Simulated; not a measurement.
# WTeSe (TeWSe-type): one cell under locks on the spin

Task: run WTeSe (TeWSe-type) at one cell with the spin set up in several ways. Cell and atoms stay fixed.

Program: an electronic-structure code. Level of theory: DFT PBEsol+U (U_eff = 5 eV on W d), plane waves, PAW, no spin–orbit coupling unless a run says so. These are calculated values, not measurements.

2 further runs of the same task are left out: 2 that didn't finish.

## Step 1: The system as given

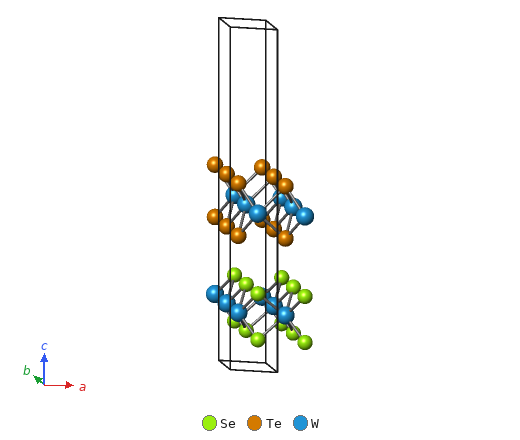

Start, viewed slightly off an axis; selenium green, tellurium orange, tungsten blue. 2×3×1 cells are drawn.

Coordinates:

```xyz
6
Lattice="3.4371 0.0000 0.0000 -1.7186 2.9766 0.0000 0.0000 0.0000 24.4741" Properties=species:S:1:pos:R:3 pbc="T T T"
Se    1.7186    0.9922    2.0382
Se    1.7186    0.9922    5.3268
Te    0.0000    1.9844   12.9151
Te    0.0000    1.9844    9.1807
W     0.0000    1.9844    3.6817
W     1.7186    0.9922   11.0481
```

The runs: ferromagnetic start, free, symmetry kept, no search; ferromagnetic start, free, natural orbitals of the symmetric run filled by rank; antiferromagnetic site moments held at first, then free; total moment locked, 2.00 μB per cell; ferrimagnetic site moments held at first, then free; ferromagnetic start, free, default search.

## Step 2: Ferromagnetic start, free, symmetry kept, no search

input.yaml reads:

```yaml
crystal:
  lattice:
    - [3.43710464, 0.0, 0.0]
    - [-1.71855232, 2.97661993, 0.0]
    - [0.0, 0.0, 24.47412973]
  atoms:
    - { symbol: Se, position: [0.6666666667, 0.3333333333, 0.083281] }
    - { symbol: Se, position: [0.6666666667, 0.3333333333, 0.217649] }
    - { symbol: Te, position: [0.3333333333, 0.6666666667, 0.527705] }
    - { symbol: Te, position: [0.3333333333, 0.6666666667, 0.375117] }
    - { symbol: W, position: [0.3333333333, 0.6666666667, 0.150433], spin: 2.0 }
    - { symbol: W, position: [0.6666666667, 0.3333333333, 0.451419], spin: 2.0 }
basis:
  ecutwfc: 420
  ecutrho_ratio: 4
kpoints:
  mp_grid: { grid: [6, 6, 1] }
hamiltonian:
  xc: pbesol
  hubbard:
    sites: [{ site: 4, l: d, u_eff: 5.0 }, { site: 5, l: d, u_eff: 5.0 }]
scf:
  occupations: { method: gaussian, width: 0.05 }
  lower_state_search: "off"
  max_iter: 150
output:
  forces: true
  stress: true
  eigenvalues: true
  populations: true
  hubbard: { sites: [{ site: 4, l: d }, { site: 5, l: d }] }
magnetization:
  spin_polarized: true
```

Run with:

```bash
$ dft run input.yaml --threads 4 --pin off --max-ram 6144MiB --backend cpu --events-out ev --progress --plain --runs-dir out
```

Output, shortened:

```text
Warning: RAYON_NUM_THREADS=4 ignored (pool sized by the plan → 4); use --threads N
Se: projections on atomic orbitals take those of the free atom [Ar] 3d10 4s2 4p4, of charge +0.00 (hamiltonian.pseudopotentials.projection_atoms); the dataset's partial waves leave at most 2.3e-6 of an orbital's norm unspanned inside its sphere
Te: projections on atomic orbitals take those of the free atom [Kr] 4d10 5s2 5p4, of charge +0.00 (hamiltonian.pseudopotentials.projection_atoms); the dataset's partial waves leave at most 7.8e-6 of an orbital's norm unspanned inside its sphere
[...]
     5      W     13.9321    -0.0000
  spilling = 0.004825 (of n_electrons = 92.000000)
--- Occupation matrices: 2 shells (run DFT+U table (all-electron-ortho-atomic); ε = 2.28e-3) ---
  W4 d_5D: site group C3v (3m)
  W4 d_5D up     Tr n = 2.4764  λ = 0.445 0.445 0.486 0.486 0.615  [2× xz 0.50 E(1.00) | 2× x2-y2 0.50 E(1.00) | z2 1.00 A1(1.00)]
  W4 d_5D dn     Tr n = 2.4762  λ = 0.445 0.445 0.491 0.491 0.606  [2× xz 0.50 E(1.00) | 2× x2-y2 0.50 E(1.00) | z2 1.00 A1(1.00)]
  W5 d_5D: site group C3v (3m)
  W5 d_5D up     Tr n = 2.6353  λ = 0.506 0.506 0.537 0.537 0.550  [2× xz 0.50 E(1.00) | 2× x2-y2 0.50 E(1.00) | z2 1.00 A1(1.00)]
  W5 d_5D dn     Tr n = 2.6353  λ = 0.506 0.506 0.537 0.537 0.550  [2× xz 0.50 E(1.00) | 2× x2-y2 0.50 E(1.00) | z2 1.00 A1(1.00)]
  Tr n, λ and their labels are of the run-group-symmetrised matrices; stabiliser: 6 of 12 elements of G0×{1,Θ} (closed), max defect 2.7e-15 at τ = 4.8e-4
```

It took 39 s on 4 threads of Arm Neoverse V2, shared host; peak memory 0.98 GiB.

It ends with a gap on the mesh of 0.15 eV, pressure -2.5 GPa, no moment over 0.05 μB in any sphere, largest force component 0.52 eV/Å, 6 symmetry operations imposed.

The shells' filling, with natural orbitals sorted by occupation:

```tsv
shell	channel	electrons	over 0.8	0.2 to 0.8	under 0.2
W 5d (atom 5)	up	2.48	0	5	0
W 5d (atom 5)	down	2.48	0	5	0
W 5d (atom 6)	up	2.64	0	5	0
W 5d (atom 6)	down	2.64	0	5	0
```

(Part 1 of 4 ends here.)
